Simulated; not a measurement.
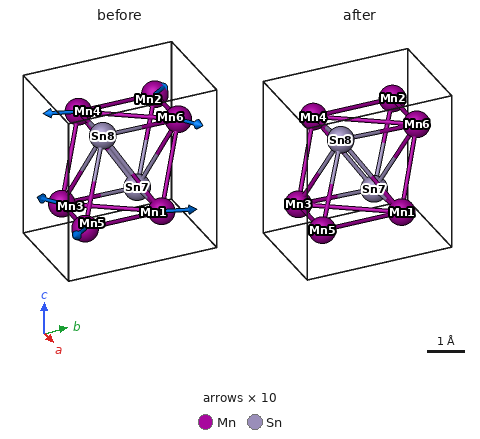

The structure of solid Mn3Sn (built on the database_194 type) before (left) and after (right) a relaxation, at one scale. The blue arrows give the displacements (the part carried along by the change of the cell is left out), 10 times their true length.

The picture is a ball-and-stick view of the cell of the calculation, seen slightly off an axis.

Case: structure reported for this formula (P6_3/mmc, No. 194).

Level of theory: DFT PBE, scalar-relativistic, plane waves, PAW.

Input file:
```yaml
crystal:
  lattice:
    - [5.5941589947, 0.0, 0.0]
    - [-2.7970794973, 4.8446838022, 0.0]
    - [0.0, 0.0, 4.4889886784]
  atoms:
    - { symbol: Mn, position: [0.8385149623, 0.6770299247, 0.25], spin: 3.33 }
    - { symbol: Mn, position: [0.1614850377, 0.8385149623, 0.75], spin: 3.33 }
    - { symbol: Mn, position: [0.3229700753, 0.1614850377, 0.25], spin: 3.33 }
    - { symbol: Mn, position: [0.1614850377, 0.3229700753, 0.75], spin: 3.33 }
    - { symbol: Mn, position: [0.8385149623, 0.1614850377, 0.25], spin: 3.33 }
    - { symbol: Mn, position: [0.6770299247, 0.8385149623, 0.75], spin: 3.33 }
    - { symbol: Sn, position: [0.3333333333, 0.6666666667, 0.25] }
    - { symbol: Sn, position: [0.6666666667, 0.3333333333, 0.75] }
basis:
  ecutwfc: 420
kpoints:
  mp_grid: { grid: [12, 12, 8] }
hamiltonian:
  xc: pbe
scf:
  occupations: { method: gaussian, width: 0.1 }
output:
  forces: true
  stress: true
  eigenvalues: true
  populations: true
magnetization:
  spin_polarized: true
relax:
  adjacent_minimum: "off"
  f_tol: 0.01
  max_steps: 80
  cell: { stress_tol: 0.05 }
```

Run as
```bash
dft run input.yaml --threads 1 --pin off --max-ram 2560MiB --backend cpu --events-out ev --progress --plain --runs-dir out
```

**Describe what moved and what it gained.**

After 8 accepted moves (10 points after the start) the energy has fallen by 0.467 eV per cell of the calculation. Largest force component: 0.031 eV/Å at the start, 0.0031 eV/Å at the end. Pressure: −0.55 GPa at the start and 0.01 GPa at the end. The line search rejected the trial step at point 5 of the run, counted from 0. At 1 point the geometry stayed and the basis and grid were re-selected for the new cell (energy shift of 4.8 meV per cell of the calculation at most each time). The largest moves relative to the cell, 0.10 Å, are those of Mn1, Mn2, Mn3, Mn4, Mn5 and Mn6. Mn6 goes along [2 1 0]. Sn stays in place. Cell: a = b 5.594 → 5.446 Å (−2.6 %), c 4.489 → 4.314 Å (−3.9 %). Volume −8.9 %. Some distances before and after: Mn1–Mn3 2.710 → 2.461 Å, Mn1–Mn2 2.736 → 2.583 Å, Mn1–Mn3 (another image) 2.884 → 2.985 Å, Mn1–Sn7 2.798 → 2.727 Å. The space group stays P6_3/mmc (No. 194). The run may lie on a higher electronic state than the lowest, so the end point isn't shown to be the ground-state structure. Cost: 27 min on 1 thread of Intel(R) Xeon(R) Platinum 8175M CPU @ 2.50GHz (Skylake/Cascade Lake), with other jobs on the host, peak memory 1.5 GiB.
